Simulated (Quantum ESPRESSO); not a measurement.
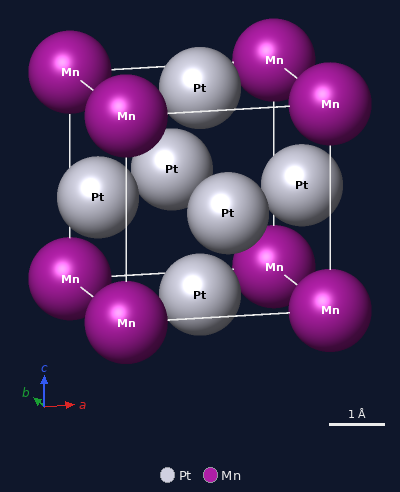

**Figure 1.** The structure (spheres-only view of the cell of the calculation, seen slightly off an axis). An atom can appear more than once, as a periodic image.

# Run report: MnPt₃, relaxation of cell and atoms

- system: MnPt₃ (Pm-3m, 4 atoms in the cell)
- method: Kohn-Sham DFT of a periodic cell, PBEsol with D3(BJ), GBRV 1.5 PBEsol, spin-polarised (Quantum ESPRESSO 7.5)

The structure derives from an entry of the Crystallography Open Database.

Output
```
Step          Energy          fmax
BFGS:    0   -11469.825773        1.044610
BFGS:    1   -11469.864766        0.801717
BFGS:    2   -11469.913072        0.064492
BFGS:    3   -11469.913410        0.004515
converged True
cell (A) [ 3.84144  3.84144  3.84144 90.      90.      90.     ]
energy -11469.91341002 eV
forces (eV/A)
[[0. 0. 0.]
 [0. 0. 0.]
 [0. 0. 0.]
 [0. 0. 0.]]
stress (eV/A^3, Voigt)
[ 0.0003186  0.0003186  0.0003186 -0.        -0.        -0.       ]
Fermi level 22.0528 eV
```

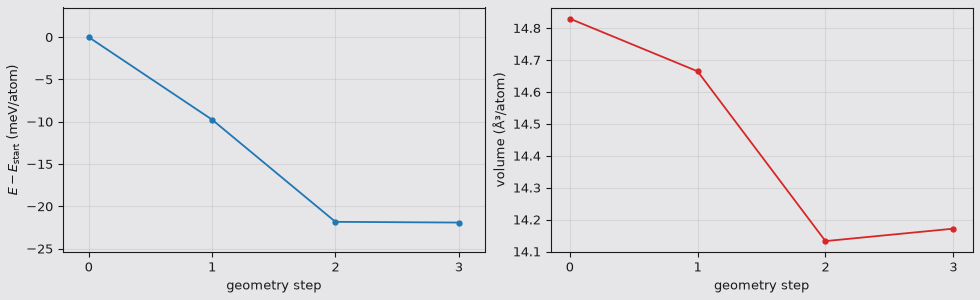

**Figure 2.** Progress of the relaxation, step by step (steps are counted from 0).

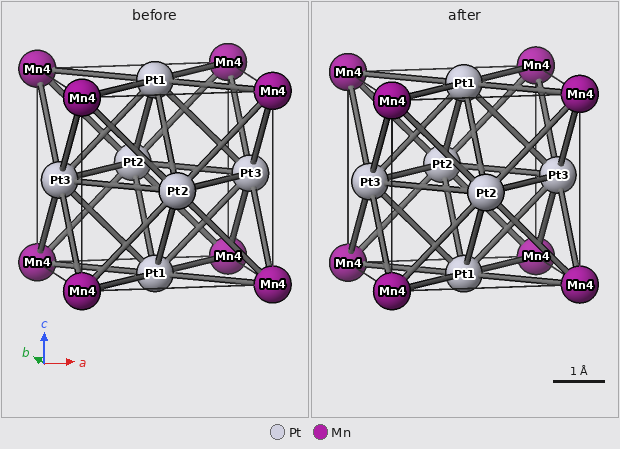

**Figure 3.** Before (left) and after (right) the relaxation, at one scale (ball-and-stick view of the cell of the calculation, seen slightly off an axis). Over 3 geometry steps the energy falls by 21.9 meV per atom. All forces vanish by symmetry, so only the cell relaxes. The atoms keep their places relative to the cell (all moves are under 0.005 Å). The volume changes by −4.4 %, with a = b = c 3.900 → 3.841 Å (−1.5 %). Among the contacts that change: Pt1–Mn4 2.758 → 2.716 Å, Pt1–Pt2 2.758 → 2.716 Å. The space group stays Pm-3m (No. 221). (Atoms are counted from 1 in the order of the input.)

The run was set up as follows.

Input file
```python
import numpy as np
from ase.calculators.espresso import Espresso, EspressoProfile
from ase.io import read

atoms = read('MnPt3.cif')
atoms.set_initial_magnetic_moments([0.0, 0.0, 0.0, 4.0])

input_data = {
    'control': {'calculation': 'scf', 'prefix': 'pwscf', 'outdir': './tmp', 'tprnfor': True, 'tstress': True, 'disk_io': 'low'},
    'system': {'ecutwfc': 45.0, 'ecutrho': 360.0, 'nbnd': 45, 'occupations': 'smearing', 'smearing': 'fd', 'degauss': 0.00367493, 'nspin': 2, 'vdw_corr': 'grimme-d3', 'dftd3_version': 4},
    'electrons': {'conv_thr': 8e-10, 'electron_maxstep': 120, 'mixing_beta': 0.3},
}
pseudopotentials = {'Pt': 'pt_pbesol_v1.4.uspp.F.UPF', 'Mn': 'mn_pbesol_v1.5.uspp.F.UPF'}
profile = EspressoProfile(command='mpirun -n 2 pw.x -nk 2', pseudo_dir='pseudo')
dft = Espresso(profile=profile, input_data=input_data, pseudopotentials=pseudopotentials, kpts=(3, 3, 3), koffset=(0, 0, 0))
atoms.calc = dft

from ase.optimize import BFGS
from ase.filters import FrechetCellFilter
done = BFGS(FrechetCellFilter(atoms), trajectory='opt.traj').run(fmax=0.02, steps=30)
print('converged', done)
print('cell (A)', np.round(atoms.cell.cellpar(), 5))
print(f'energy {atoms.get_potential_energy():.8f} eV')
print('forces (eV/A)')
print(np.round(atoms.get_forces(), 6))
print('stress (eV/A^3, Voigt)')
print(np.round(atoms.get_stress(), 8))
print(f'Fermi level {dft.get_fermi_level():.4f} eV')
```

File MnPt3.cif
```
data_MnPt3
_cell_length_a 3.90000000
_cell_length_b 3.90000000
_cell_length_c 3.90000000
_cell_angle_alpha 90.00000000
_cell_angle_beta 90.00000000
_cell_angle_gamma 90.00000000
_space_group_name_H-M_alt 'P1'
_space_group_name_Hall 'P 1'
_space_group_IT_number 1
loop_
_space_group_symop_operation_xyz
'x,y,z'
loop_
_atom_site_label
_atom_site_type_symbol
_atom_site_symmetry_multiplicity
_atom_site_Wyckoff_symbol
_atom_site_fract_x
_atom_site_fract_y
_atom_site_fract_z
_atom_site_occupancy
Pt1 Pt 1 a 0.5000000000 0.5000000000 0.0000000000 1
Pt2 Pt 1 a 0.5000000000 0.0000000000 0.5000000000 1
Pt3 Pt 1 a 0.0000000000 0.5000000000 0.5000000000 1
Mn1 Mn 1 a 0.0000000000 0.0000000000 0.0000000000 1
```

Launched with:
```bash
OMP_NUM_THREADS=1 python run.py
```

Results in brief

| quantity | value |
| --- | --- |
| outcome | converged |
| space group (tolerance 0.01 Å) | Pm-3m (221) |
| electrons treated | 63 |
| free energy | −11469.9144 eV |
| Fermi energy | 22.053 eV |
| gap on the k-point mesh | none (metallic) |
| net moment of the cell | 4.39 μB |
| integrated absolute moment | 4.60 μB |
| pressure | −0.05 GPa |
| final volume | 56.69 Å³ |
| largest force (length of the vector) at the end | under 0.001 eV/Å |
| final cell | a = 3.841 Å, b = 3.841 Å, c = 3.841 Å, α = 90.00°, β = 90.00°, γ = 90.00° |
| hardware | 2 threads of Arm Neoverse V2, 24 GiB of memory available, shared host |
| wall time | 63 s (CPU time 2.1 min) |
| peak memory | 0.3 GiB |

Notes

Further notes kept with the run: negative rho. Points of doubt noted for this run: coarse mesh. Spin–orbit coupling is left out, which matters for Pt. The k-point mesh may be coarse for a cell of this size, so the results may not be converged.
